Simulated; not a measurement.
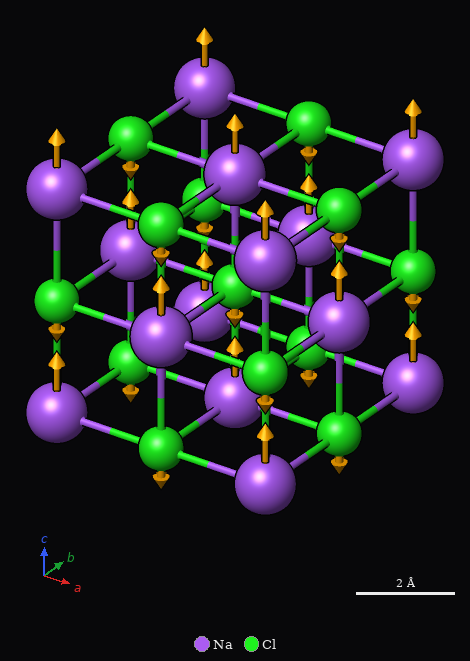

The lowest optical mode of solid NaCl relaxed at 9 GPa, space group Fm-3m (No. 225), at the zone centre. The orange arrows are the displacements of the atoms (eigenvector over the root of the mass), of arbitrary overall length and sign. The picture is a ball-and-stick view of the conventional cell (4 times the calculation's cell), seen from a free direction. Lengths and directions refer to the drawn axes.

Computed with DFT PBEsol, scalar-relativistic, plane waves, PAW.

The input:
```yaml
crystal:
  lattice:
    - [0.0, 2.6103676461, 2.6103676461]
    - [2.6103676461, 0.0, 2.6103676461]
    - [2.6103676461, 2.6103676461, 0.0]
  atoms:
    - { symbol: Na, position: [0.0, 0.0, 0.0] }
    - { symbol: Cl, position: [0.5, 0.5, 0.5] }
basis:
  ecutwfc: 420
kpoints:
  mp_grid: { grid: [8, 8, 8] }
hamiltonian:
  xc: pbesol
scf:
  occupations: { method: fixed }
output:
  eigenvalues: true
phonons:
  method: dfpt
  dielectric: true
  rigid_motions: translations
  eigenvectors: true
```

Launched with:
```bash
dft run input.yaml --threads 1 --pin off --max-ram 1228MiB --backend cpu --events-out ev --progress --plain --runs-dir out
```

Frequencies are those without the non-analytic (LO–TO) term.

Q: Is this crystal at a minimum with respect to the drawn distortion?

A: Yes: this softest mode has a real frequency, and so have all others here. That speaks for this wave vector alone: the rest of the zone isn't judged here. This is the T₁u mode (triply degenerate; one member of the set is drawn) at 262 cm⁻¹, the only optical level, infrared-active by symmetry. The Na sublattice moves against the Cl sublattice, along c; it stretches short Cl–Na bonds (2.61 Å); the kinetic energy is shared as Na 61 %, Cl 39 %. Its infrared intensity is 5.2 (D/Å)²/amu for the set. The value is the transverse one; the longitudinal partner lies at 326 cm⁻¹.

Time and hardware: the PBEsol phonon run behind this took 19 s on one thread (processor not recorded). The program was a development build.
